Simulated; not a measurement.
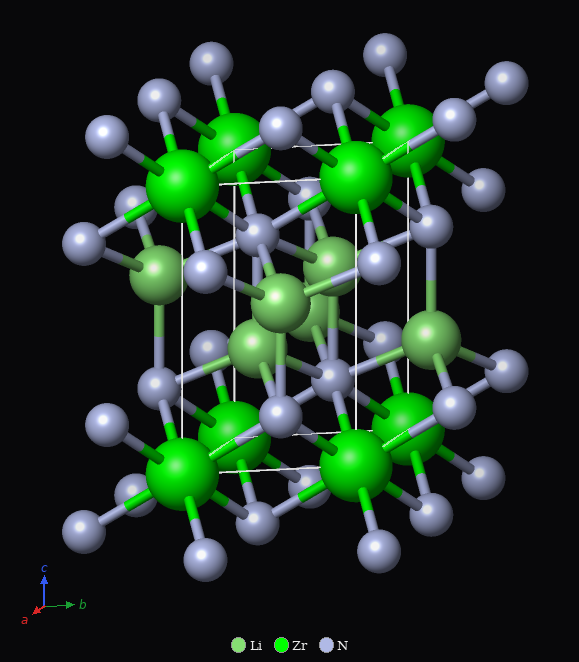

The structure above is drawn in ball-and-stick style and viewed slightly off an axis. One simulation cell is framed, with atoms on its boundary repeated. The bonded neighbours beyond the faces are included.

The run was set up as follows:
```yaml
crystal:
  lattice:
    - [3.2788570119, 0.0, 0.0]
    - [-1.639428506, 2.8395734677, 0.0]
    - [0.0, 0.0, 5.4279789795]
  atoms:
    - { symbol: Li, position: [0.6666666667, 0.3333333333, 0.384206731] }
    - { symbol: Li, position: [0.3333333333, 0.6666666667, 0.615793269] }
    - { symbol: Zr, position: [0.0, 0.0, 0.0] }
    - { symbol: "N", position: [0.6666666667, 0.3333333333, 0.7769767905] }
    - { symbol: "N", position: [0.3333333333, 0.6666666667, 0.2230232095] }
basis:
  ecutwfc: 500
kpoints:
  mp_grid: { grid: [9, 9, 6] }
  band_path:
    path:
      - [[0.0, 0.0, 0.0], [0.5, 0.0, 0.0], [0.33333333, 0.33333333, 0.0], [0.0, 0.0, 0.0], [0.0, 0.0, 0.5], [0.5, 0.0, 0.5], [0.33333333, 0.33333333, 0.5], [0.0, 0.0, 0.5]]
      - [[0.5, 0.0, 0.5], [0.5, 0.0, 0.0]]
      - [[0.33333333, 0.33333333, 0.5], [0.33333333, 0.33333333, 0.0]]
    npoints: 14
hamiltonian:
  xc: r2scan
scf:
  occupations: { method: gaussian, width: 0.02 }
  n_extra_bands: 12
output:
  forces: true
  stress: true
  eigenvalues: true
  populations: true
  dos: { projected: true, de: 0.02, nscf_kmesh: { grid: [14, 14, 9] } }
  bader: true
  write_density: true
  write_potential: true
  elf: true
  volumetric_format: npy
```
Run as:
```sh
dft run input.yaml --threads 1 --pin off --max-ram 2560MiB --backend cpu --events-out ev --progress --plain --runs-dir out
```

Computational set-up: DFT r2SCAN, scalar-relativistic, plane waves, PAW, plane waves up to 500 eV, k-points on a 9×9×6 grid, Gaussian smearing of 0.02 eV, no spin polarisation.

Q: List the Bader charges.

A: Li +0.85 e; Zr +2.30 e; N -2.00 e.

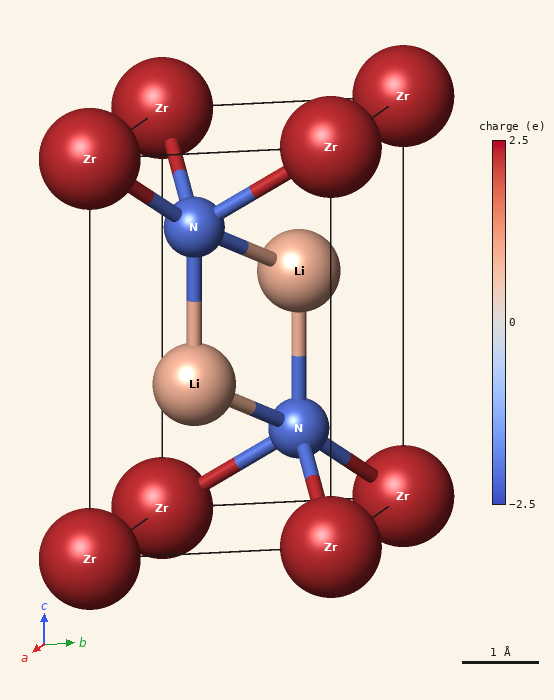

The atoms coloured by those charges.

Provenance: a structure listed in the Materials Project. Earlier steps of the study may have refined or changed the cell and positions. It was the input of a calculation with the program.

Cost: the r2SCAN single point behind this (5 atoms in its input) needed 39 s on one thread of AMD EPYC 9R14 (Zen 4). The host was shared, so the time is rough. The program was a development build.
